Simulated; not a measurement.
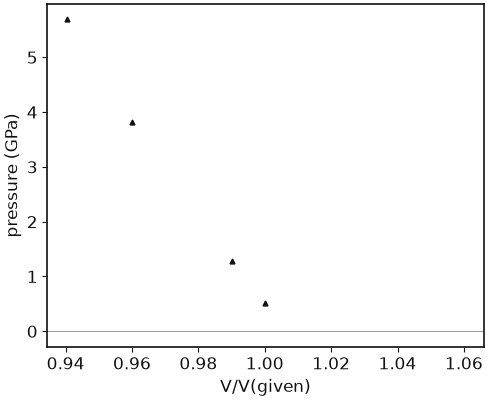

The picture above shows the pressure against V/V(given) for AlAs, space group F-43m (No. 216).

Structure:
```cif
data_structure
_symmetry_space_group_name_H-M 'P 1'
_symmetry_Int_Tables_number 1
_cell_length_a 4.0028
_cell_length_b 4.0028
_cell_length_c 4.0028
_cell_angle_alpha 60.000
_cell_angle_beta 60.000
_cell_angle_gamma 60.000
_cell_volume 45.35
loop_
_atom_site_label
_atom_site_type_symbol
_atom_site_fract_x
_atom_site_fract_y
_atom_site_fract_z
_atom_site_occupancy
Al1 Al 0.00000 0.00000 0.00000 1
As1 As 0.75000 0.75000 0.75000 1
```

Computed with an electronic-structure code: periodic Kohn-Sham DFT of a crystal at fixed atoms, scaled to the stated factor times the given cell; pressure positive in compression. Level: PBEsol.

```csv
setting,value
method,all-electron PAW
relativity,scalar
k mesh,10×10×10
occupations,Fermi–Dirac
smearing width,0.05 eV
nucleus,Gaussian
```

V(given) is 22.67 Å³/atom.

The points at V/V(given) 1.020 and 1.060 are left out of the plot. What values does the calculation give there?

```json
{"V/V(given)": "1.020", "pressure (GPa)": "-0.893"}
{"V/V(given)": "1.060", "pressure (GPa)": "-3.305"}
```

Time and hardware: 6 timed runs behind this (inputs of 2 atoms) took 5.8 to 12 s of wall time each (median 5.9 s), on one thread of Arm Neoverse V1. Launch command: `dft run input.yaml --threads 1 --pin off --max-ram 3072MiB --backend cpu --events-out ev --progress --plain --runs-dir out`. The hosts were shared with other jobs. The program was a development build.
